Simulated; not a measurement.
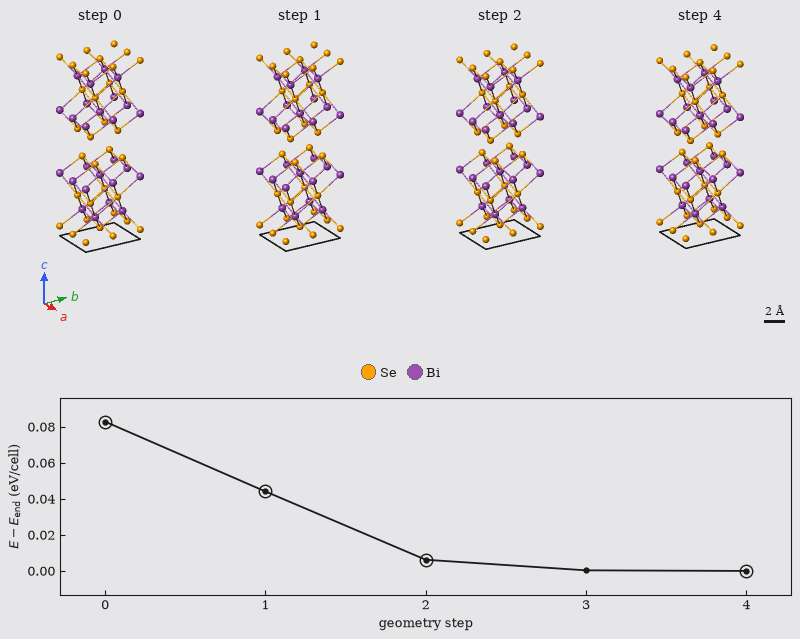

Frames of a constrained relaxation of a slab of composition Bi₂Se₃, marked on the history of the run. A ball-and-stick model of the 2 × 2 repeat of the cell, outlined in the plane, without the vacuum, seen slightly off an axis.

Case: bilayer, upper layer shifted by (0.667, 0.333).

Computed with DFT PBE+D3(BJ), scalar-relativistic, plane waves, PAW. Settings: plane-wave cutoff 420 eV; k-point mesh 12 × 12 × 1; occupations gaussian; smearing width 0.02 eV; no spin polarisation; atoms relaxed in a fixed cell; force threshold 0.01 eV/Å; at most 50 steps.

What happens along the run?

Answer. After 4 geometry steps the energy has fallen by 82.9 meV per cell of the calculation. The largest force component goes from 0.1 to 0.0027 eV/Å. The largest moves relative to the structure's centre, 0.39 Å, are those of Se and Bi atoms. Largest moves by element: Se 0.39 Å, Bi 0.39 Å. The lattice vectors keep their values. The run took 8.9 min on 4 threads of Intel(R) Xeon(R) Processor @ 2.50GHz (Skylake/Cascade Lake), on a shared host, peak memory 3.2 GiB. From step 0 to 1: Se atoms move most (0.19 Å), energy −38.8 meV per cell of the calculation. From step 1 to 2: Se and Bi atoms move most (0.19 Å), energy −37.9 meV per cell of the calculation. From step 2 to 4: Se atoms move most (0.09 Å), energy −6.2 meV per cell of the calculation.

```tsv
step	E − E(0), meV/atom	largest force component, eV/Å
0	0.00	0.1036
1	-3.88	0.0712
2	-7.67	0.0562
3	-8.26	0.0123
4	-8.29	0.0027
```
